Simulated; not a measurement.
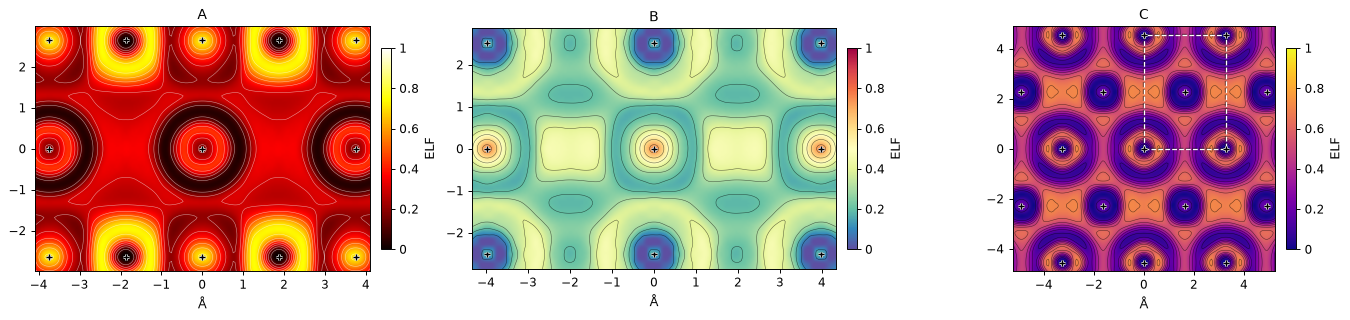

The electron localisation function of 3 systems, each on a plane through atoms (crosses mark nuclei in the plane).

Method: DFT r2SCAN, scalar-relativistic, plane waves, PAW.

System 1: MgNi3C, the (101̄) plane of the conventional cell. Space group Pm-3m; changed on purpose from its base cell (volume × 0.97); computed pressure about 6 GPa in this cell; spin-polarised.

System 2: Ni2Ge, the (100) plane of the conventional cell. Space group P6₃/mmc; a cell that goes back to a database of computed crystals (as listed there, or changed since), not necessarily the ambient phase; computed without spin polarisation.

```cif
data_structure
_symmetry_space_group_name_H-M 'P 1'
_symmetry_Int_Tables_number 1
_cell_length_a 3.9781
_cell_length_b 3.9781
_cell_length_c 5.0374
_cell_angle_alpha 90.000
_cell_angle_beta 90.000
_cell_angle_gamma 120.000
_cell_volume 69.04
loop_
_atom_site_label
_atom_site_type_symbol
_atom_site_fract_x
_atom_site_fract_y
_atom_site_fract_z
_atom_site_occupancy
Ni1 Ni 0.66667 0.33333 0.25000 1
Ni2 Ni 0.33333 0.66667 0.75000 1
Ni3 Ni 0.00000 0.00000 0.00000 1
Ni4 Ni 0.00000 0.00000 0.50000 1
Ge1 Ge 0.66667 0.33333 0.75000 1
Ge2 Ge 0.33333 0.66667 0.25000 1
```

System 3: TiAl, the (101) plane of the conventional cell. Space group P4/mmm; a structure from a database of computed crystals, not necessarily the ambient phase; changed on purpose from its base cell (strain +0.030 along x and y, +0.000 along z, atoms carried along); computed pressure about −6 GPa in this cell; computed without spin polarisation.

```xyz
2
Lattice="3.2665 0.0000 0.0000 0.0000 3.2665 0.0000 0.0000 0.0000 3.1713" Properties=species:S:1:pos:R:3 pbc="T T T"
Ti    0.0000    0.0000    0.0000
Al    1.6332    1.6332    1.5857
```

Match each panel to its system.

Panel A is system 1, MgNi3C: the plane holds Mg, Ni and C. Ni–C (1.87 Å): the ELF peaks at about 0.75 in the valence shell of C, 0.6 Å from its nucleus, and is about 0.35 at the midpoint. Panel B is system 2, Ni2Ge: the plane holds Ni and Ge. Ni–Ge (2.52 Å): the ELF is about 0.35 at the midpoint. Panel C is system 3, TiAl: the plane holds Ti and Al. Ti–Al (2.80 Å): the ELF is about 0.30 at the midpoint (no shared electron pair shows on this line).

Timing: 3 timed runs behind this (r2SCAN single point; inputs of 2 to 6 atoms) took 38 to 80 s of wall time each, on 2 threads of Intel Xeon at 2.5 GHz (Skylake/Cascade Lake). Launch command: `dft run input.yaml --threads 2 --pin off --max-ram 5120MiB --backend cpu --events-out ev --progress --plain --runs-dir out`. The hosts were shared with other jobs. The program was a development build.
